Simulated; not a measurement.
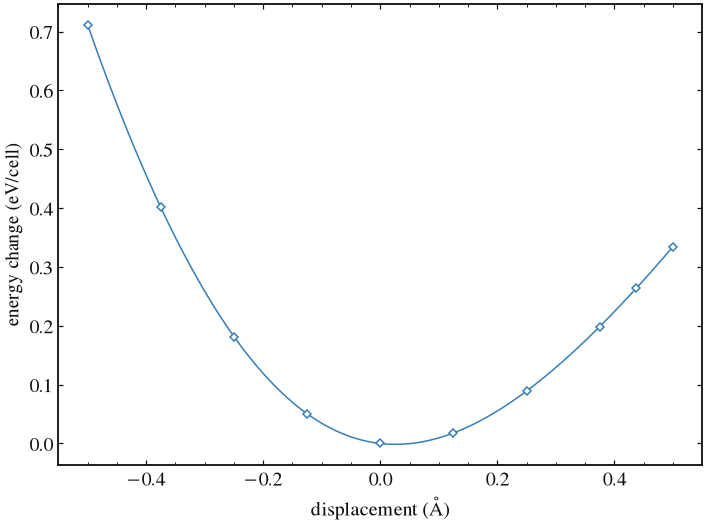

The figure shows the energy change against displacement for CaGaSiH, space group P3m1 (No. 156).

The given structure:
```yaml
crystal:
  lattice:
    - [4.09110, 0.00000, 0.00000]
    - [-2.04555, 3.54300, 0.00000]
    - [0.00000, 0.00000, 4.76280]
  atoms:
    - { symbol: Ca, position: [0.33333, 0.66667, 0.00000] }
    - { symbol: Ga, position: [0.00000, 0.00000, 0.55680] }
    - { symbol: Si, position: [0.66667, 0.33333, 0.43370] }
    - { symbol: H, position: [0.00000, 0.00000, 0.92500] }
```

How it was computed, with an electronic-structure code: all atoms of one element of a crystal moved along a line, all else fixed, by plane-wave density functional theory with PAW datasets, free energies less that of the undisturbed cell, pressure positive in compression; scalar-relativistic. Level: r2SCAN, no spin polarisation.

wave cutoff 500 eV; k mesh 12×12×8; occupations Gaussian; smearing width 0.05 eV; k shift (0, 0, 0) (mesh steps); start as given; moved element Si; direction (0, 0, 1) (Cartesian unit vector).

From this curve and the settings, what does the calculation give for the force along the direction (sum over moved atoms), pressure and gap on the k mesh at the same points?

The force along the direction (sum over moved atoms) falls from 2.84 eV/Å at displacement −0.5000 Å to −1.17 eV/Å at 0.5000 Å, and changes sign near 0.03 Å. The pressure goes from −0.859 GPa at displacement −0.5000 Å to 0.656 GPa at 0.5000 Å, not monotonically, with a low of −1.385 GPa at −0.2500 Å, and changes sign near 0.35 Å. The gap on the k mesh stays open and runs from 0.219 eV at displacement −0.5000 Å to 0.637 eV at 0.5000 Å, with its largest value, 0.650 eV, at 0.4375 Å.

| displacement (Å) | force along the direction (sum over moved atoms) (eV/Å) | pressure (GPa) | gap on the k mesh (eV) |
| --- | --- | --- | --- |
| −0.5000 | 2.84 | −0.859 | 0.219 |
| −0.3750 | 2.12 | −1.247 | 0.337 |
| −0.2500 | 1.40 | −1.385 | 0.469 |
| −0.1250 | 0.71 | −1.325 | 0.535 |
| 0.0000 | 0.11 | −1.116 | 0.488 |
| 0.1250 | −0.38 | −0.798 | 0.493 |
| 0.2500 | −0.74 | −0.393 | 0.570 |
| 0.3750 | −0.99 | 0.092 | 0.643 |
| 0.4375 | −1.09 | 0.364 | 0.650 |
| 0.5000 | −1.17 | 0.656 | 0.637 |

Note: reference crystal is not relaxed.

Time and hardware: 10 of the runs behind this (r2SCAN single point; inputs of 4 atoms) took 42 to 57 s of wall time each (median 46 s), on one thread of Arm Neoverse V1. Launch command: `dft run input.yaml --threads 1 --pin off --max-ram 2560MiB --backend cpu --events-out ev --progress --plain --runs-dir out`. The hosts were shared, and the program was a development build.
